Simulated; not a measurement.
**AlN: a changed input and its effect**

System: AlN (Cm, 8 atoms in the cell).
Method of run A: DFT PBE, scalar-relativistic, plane waves, PAW, no spin polarisation.

The structure derives from a Materials Project entry. Text and figures count atoms from 1; the logs count them from 0 in places.

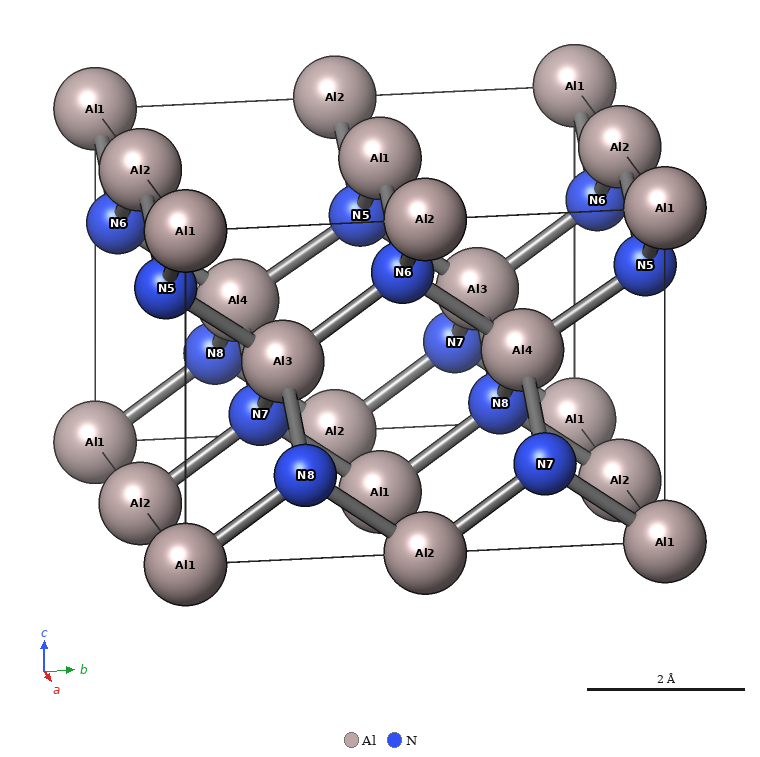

Figure 1. The structure (ball-and-stick view of the cell 2 times as large as that of the calculation, set on its symmetry axes, seen slightly off an axis; atoms are numbered from 1 in the order of the input). Near neighbours in the crystal (not all of them lie inside the picture): Al has 4 N at 1.75 to 2.07 Å; N has 4 Al at 1.75 to 2.07 Å.

## Input file, run A
```yaml
crystal:
  lattice:
    - [4.4031742088, 0.0, 0.0]
    - [0.0, -4.4031742088, 0.0]
    - [0.0, 0.0, -4.4031742088]
  atoms:
    - { symbol: Al, position: [0.0, 0.0, 0.0] }
    - { symbol: Al, position: [0.5, 0.5, 0.0] }
    - { symbol: Al, position: [0.5, 0.0, 0.5] }
    - { symbol: Al, position: [0.0, 0.5, 0.5] }
    - { symbol: "N", position: [0.782118047, 0.782118047, 0.75] }
    - { symbol: "N", position: [0.25, 0.25, 0.75] }
    - { symbol: "N", position: [0.25, 0.75, 0.25] }
    - { symbol: "N", position: [0.75, 0.25, 0.25] }
basis:
  ecutwfc: 420
kpoints:
  mp_grid: { grid: [6, 6, 6] }
hamiltonian:
  xc: pbe
scf:
  occupations: { method: gaussian, width: 0.05 }
output:
  forces: true
  stress: true
  eigenvalues: true
```

Launched with:
```bash
dft run input.yaml --threads 1 --pin off --max-ram 2560MiB --backend cpu --events-out ev --progress --plain --runs-dir out
```

Hardware: 1 thread of Arm Neoverse N1, 16 GiB of memory available, shared host.

## Output, shortened to warnings, some set-up lines, iterations and results (run A)
```
Basis set: ecut = 420 eV, 1743 PW (Γ), exchange–correlation on 60×60×60 points (8 copies of the dense FFT grid, shifted against one another)
Symmetry: 2 space group operations
k-points: 68 of 216 (time reversal used)
Initial density: superposition of atomic densities (neutral atoms: chi_scale 0, normalization atom), corrected by the library's trained network
[...]
SCF iter   1: F=—  HF=-3696.458793 eV  |F-HF|=—  |Δ(HF+E_count)|=         —  Δρ=8.52e-4  dr2=4.15e-4  ethr=1.77e-3  ⟨swp⟩=7.2  Hψ=9451  notcnv=0
SCF iter   2: F=—  HF=-3696.459092 eV  |F-HF|=—  |Δ(HF+E_count)|=   2.99e-4  Δρ=4.55e-4  dr2=1.36e-4  ethr=1.30e-6  ⟨swp⟩=2.0  Hψ=3213  notcnv=0
SCF iter   3: F=—  HF=-3696.459250 eV  |F-HF|=—  |Δ(HF+E_count)|=   1.57e-4  Δρ=1.31e-4  dr2=1.09e-5  ethr=4.26e-7  ⟨swp⟩=2.0  Hψ=2184  notcnv=0
SCF iter   4: F=—  HF=-3696.459470 eV  |F-HF|=—  |Δ(HF+E_count)|=   2.20e-4  Δρ=3.95e-5  dr2=1.25e-6  ethr=3.40e-8  ⟨swp⟩=2.1  Hψ=2274  notcnv=0
SCF iter   5: F=—  HF=-3696.459470 eV  |F-HF|=—  |Δ(HF+E_count)|=   4.36e-9  Δρ=1.80e-5  dr2=2.97e-7  ethr=3.91e-9  ⟨swp⟩=2.0  Hψ=2194  notcnv=0
SCF iter   6: F=-3696.459470 eV  HF=-3696.459470 eV  |F-HF|=1.35e-8  |Δ(HF+E_count)|=   2.90e-8  Δρ=5.42e-6  dr2=2.43e-8  ethr=3.13e-10  ⟨swp⟩=7.5  Hψ=6039  notcnv=0
SCF 1 converged in 6 iterations: F = -3696.459470 eV  dr2 = 2.43e-8
SCF converged after 6 iterations
Free energy (F): -3696.459470 eV
Harris-Foulkes:  -3696.459470 eV  (|F-HF|=1.35e-8)
Internal energy: -3696.459470 eV  (E = F + TS)
E sigma→0 (E₀):  -3696.459470 eV
Fermi energy:    8.433262 eV
--- Per-component energies (eV) ---
  E_band       = 55.043451
  E_kinetic    = 634.249766
  E_local      = -903.797450  (includes V_loc(G=0)·N_el)
  E_nonlocal   = 221.598006
  E_hartree    = 313.019260
  E_xc         = -406.243374
  E_vxc        = -430.393887  (∫ρ·V_xc dr)
  E_paw        = -2380.266457  (= ΣΔE_a)
  E_vpaw       = -92.648836  (= ΣTr[D̂ρ^β])
  E_aug_tail   = 0.000392  (compensation charges beyond the density's cutoff)
  E_ewald      = -1175.019613
  E_smearing   = -0.000000  (= −TS)
  E_closure    = -0.000000  (closes the sum)
  Σ components = -3696.459470   (vs F -3696.459470, Δ=0.00e0)
--- Forces (eV/Å), atoms counted from 1 ---
  atom   1  Al     1.24758799    -1.24758799    -1.23200450
  atom   2  Al     0.43813187    -0.43813187     0.21250519
  atom   3  Al     0.22456928    -0.16312704    -0.06306582
  atom   4  Al     0.16312704    -0.22456928    -0.06306582
  atom   5  N     -2.79184945     2.79184945     1.14160962
  atom   6  N      0.40354499    -0.40354499     0.00080396
  atom   7  N      0.39187775     0.07697552     0.00161163
  atom   8  N     -0.07697552    -0.39187775     0.00161163
  max |Σ_I F_I| component: 1.39e-5 eV/Å
--- Stress (GPa, compression-positive) ---
        0.925657      -1.389383      -2.407771
       -1.389383       0.925657       2.407771
       -2.407728       2.407728       2.145669
  P = ⅓ Tr σ = 1.3323 GPa (13.323 kbar)
```

The input of run B differs as follows (lines with − go, lines with + come):
```diff
-    - { symbol: "N", position: [0.782118047, 0.782118047, 0.75] }
+    - { symbol: "N", position: [0.7018229295, 0.7018229295, 0.75] }
-  ecutwfc: 420
+  ecutwfc: "600 eV"
```

What does this change do to the results?

With the same functional and potentials, run B lies 61.1 meV per atom higher (other lines of the input change too). The gap on the mesh goes from 3.15 to 3.04 eV. The pressure goes from 1.33 to 3.06 GPa. The largest force goes from 4.110 to 6.847 eV/Å. The number of SCF iterations is the same. The plane waves at Γ go from 1743 to 2897. On the same kind of shared host run B took about 1.7 times as long.

## Output, shortened to warnings, some set-up lines, iterations and results (run B)
```
Basis set: ecut = 600 eV, 2897 PW (Γ), exchange–correlation on 72×72×72 points (8 copies of the dense FFT grid, shifted against one another)
Symmetry: 2 space group operations
k-points: 68 of 216 (time reversal used)
Initial density: superposition of atomic densities (neutral atoms: chi_scale 0, normalization atom), corrected by the library's trained network
[...]
SCF iter   1: F=—  HF=-3695.970144 eV  |F-HF|=—  |Δ(HF+E_count)|=         —  Δρ=1.18e-3  dr2=7.73e-4  ethr=1.77e-3  ⟨swp⟩=7.3  Hψ=9666  notcnv=0
SCF iter   2: F=—  HF=-3695.970260 eV  |F-HF|=—  |Δ(HF+E_count)|=   1.17e-4  Δρ=6.03e-4  dr2=2.38e-4  ethr=2.41e-6  ⟨swp⟩=2.0  Hψ=3163  notcnv=0
SCF iter   3: F=—  HF=-3695.970355 eV  |F-HF|=—  |Δ(HF+E_count)|=   9.51e-5  Δρ=1.64e-4  dr2=1.63e-5  ethr=7.43e-7  ⟨swp⟩=2.0  Hψ=2193  notcnv=0
SCF iter   4: F=—  HF=-3695.970312 eV  |F-HF|=—  |Δ(HF+E_count)|=   4.34e-5  Δρ=4.85e-5  dr2=1.99e-6  ethr=5.09e-8  ⟨swp⟩=2.1  Hψ=2328  notcnv=0
SCF iter   5: F=—  HF=-3695.970312 eV  |F-HF|=—  |Δ(HF+E_count)|=   8.55e-8  Δρ=2.31e-5  dr2=4.82e-7  ethr=6.23e-9  ⟨swp⟩=2.1  Hψ=2274  notcnv=0
SCF iter   6: F=-3695.970312 eV  HF=-3695.970312 eV  |F-HF|=1.90e-8  |Δ(HF+E_count)|=   8.09e-9  Δρ=6.96e-6  dr2=3.87e-8  ethr=3.13e-10  ⟨swp⟩=6.1  Hψ=6808  notcnv=0
SCF 1 converged in 6 iterations: F = -3695.970312 eV  dr2 = 3.87e-8
SCF converged after 6 iterations
Free energy (F): -3695.970312 eV
Harris-Foulkes:  -3695.970312 eV  (|F-HF|=1.90e-8)
Internal energy: -3695.970312 eV  (E = F + TS)
E sigma→0 (E₀):  -3695.970312 eV
Fermi energy:    8.448635 eV
--- Per-component energies (eV) ---
  E_band       = 55.174180
  E_kinetic    = 634.494997
  E_local      = -908.578300  (includes V_loc(G=0)·N_el)
  E_nonlocal   = 222.442339
  E_hartree    = 315.057630
  E_xc         = -406.238047
  E_vxc        = -430.369322  (∫ρ·V_xc dr)
  E_paw        = -2380.536891  (= ΣΔE_a)
  E_vpaw       = -92.927302  (= ΣTr[D̂ρ^β])
  E_aug_tail   = 0.000046  (compensation charges beyond the density's cutoff)
  E_ewald      = -1172.612086
  E_smearing   = -0.000000  (= −TS)
  E_closure    = -0.000000  (closes the sum)
  Σ components = -3695.970312   (vs F -3695.970312, Δ=0.00e0)
--- Forces (eV/Å), atoms counted from 1 ---
  atom   1  Al    -0.46658640     0.46658640     0.14279665
  atom   2  Al    -2.31066316     2.31066316    -2.55682537
  atom   3  Al    -0.23142619     0.36055426    -0.13409247
  atom   4  Al    -0.36055426     0.23142619    -0.13409247
  atom   5  N      4.45740050    -4.45740050     2.67319087
  atom   6  N     -0.61978948     0.61978948     0.00165124
  atom   7  N     -0.58137864    -0.11296091     0.00369065
  atom   8  N      0.11296091     0.58137864     0.00369065
  max |Σ_I F_I| component: 3.67e-5 eV/Å
--- Stress (GPa, compression-positive) ---
        2.048454      -3.059260       4.146059
       -3.059260       2.048454      -4.146059
        4.145965      -4.145965       5.092769
  P = ⅓ Tr σ = 3.0632 GPa (30.632 kbar)
```

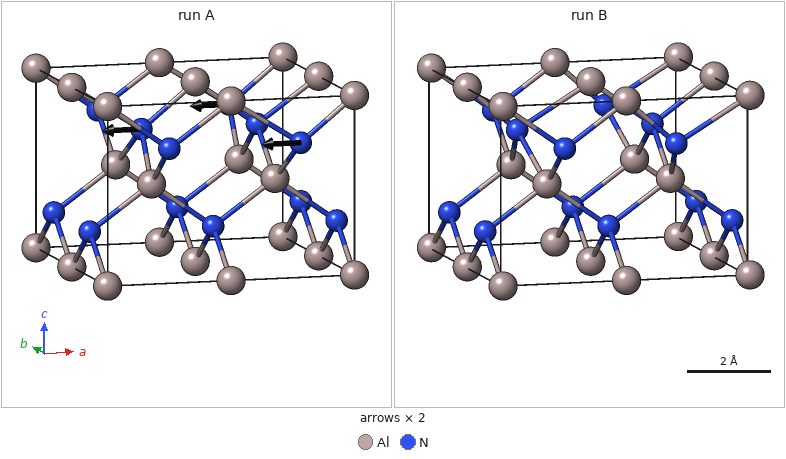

Figure 2. The two input geometries at one scale (ball-and-stick view of the cell 2 times as large as that of the calculation, set on its symmetry axes, seen slightly off an axis). The black arrows on the first give the shifts of the atoms relative to the cell, magnified 2 times. The largest move is that of an N atom, 0.50 Å. Al stays in place. The lattice vectors keep their values. Among the contacts that change: Al–N 1.747 → 2.159 Å, Al–N 2.073 → 1.671 Å, Al–N 1.917 → 1.930 Å.

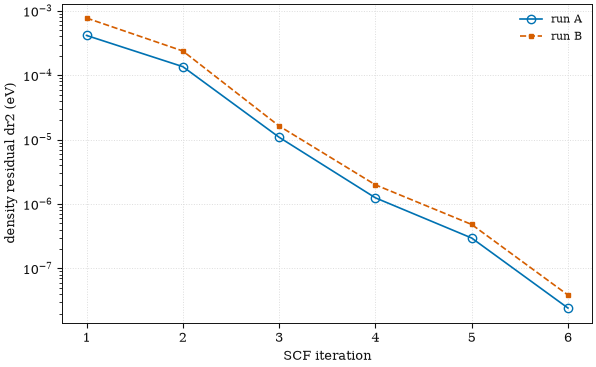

Figure 3. Convergence of the two runs: density residual dr2 against the SCF iteration. Run A takes 6 iterations in all, and run B takes 6.

## The two runs side by side

```tsv
quantity	run A	run B
outcome	converged	converged
free energy per atom (eV)	−462.0574	−461.9963
gap on the mesh (eV)	3.15	3.04
pressure (GPa)	1.33	3.06
largest force (eV/Å)	4.110	6.847
SCF iterations	6	6
irreducible k-points	68	68
plane waves at Γ	1743	2897
wall time (shared host)	18 s	32 s
```
